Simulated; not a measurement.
System: Bi₂Te₃ (a slab or sheet, periodic in two directions).

Starting cell:
```xyz
5
Lattice="4.3497 0.0000 0.0000 -2.1749 3.7670 0.0000 0.0000 0.0000 41.0302" Properties=species:S:1:pos:R:3 pbc="T T T"
Te    0.0000    0.0000   16.7280
Bi    0.0000    2.5113   18.4714
Te    2.1748    1.2557   20.5151
Bi    0.0000    0.0000   22.5588
Te    0.0000    2.5113   24.3022
```

How it was computed, with an electronic-structure code: a free-standing sheet under strain in its plane, atoms relaxed at each strain, energy counts from the given unstrained cell, the sheet is isolated along c, plane waves with PAW datasets, Γ-centred k mesh. Level: PBE with D3(BJ), no spin polarisation.

- wave cutoff: 420 eV
- k mesh: 6×6×1
- occupations: Gaussian
- smearing width: 0.02 eV
- boundary: isolated
- strain kind: along y

What does the calculation give for the energy change against strain? The strain takes the values −2, 0, 2, 5 %.

The energy rises on both sides of the starting structure, which is therefore the lowest of these points. The energy change is 11.84 meV/cell at strain −2 % and 68.38 meV/cell at 5 %; the lowest computed point is at strain 0 % (0.00 meV/cell).

| strain (%) | energy change (meV/cell) |
| --- | --- |
| −2 | 11.84 |
| 0 | 0.00 |
| 2 | 11.28 |
| 5 | 68.38 |

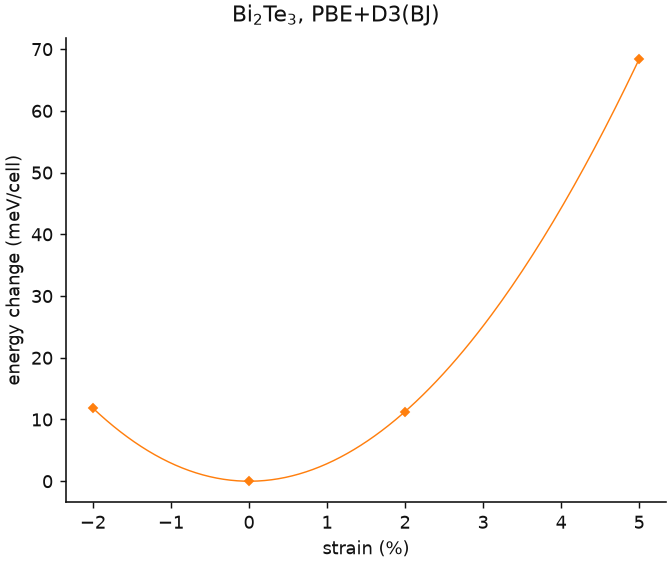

Caveats: xc potential rough in thin density.

Wall-clock times with 5 atoms in the input: PBE+D3(BJ) relaxation (3 runs), 35 to 48 s each on 4 threads of Arm Neoverse V1; PBE+D3(BJ) cell relaxation, 46 s on 4 threads of Intel Xeon Platinum 8259CL (Skylake/Cascade Lake). The times give a sense of scale, and aren't a controlled comparison. The hosts were shared with other jobs. The program was a development build.
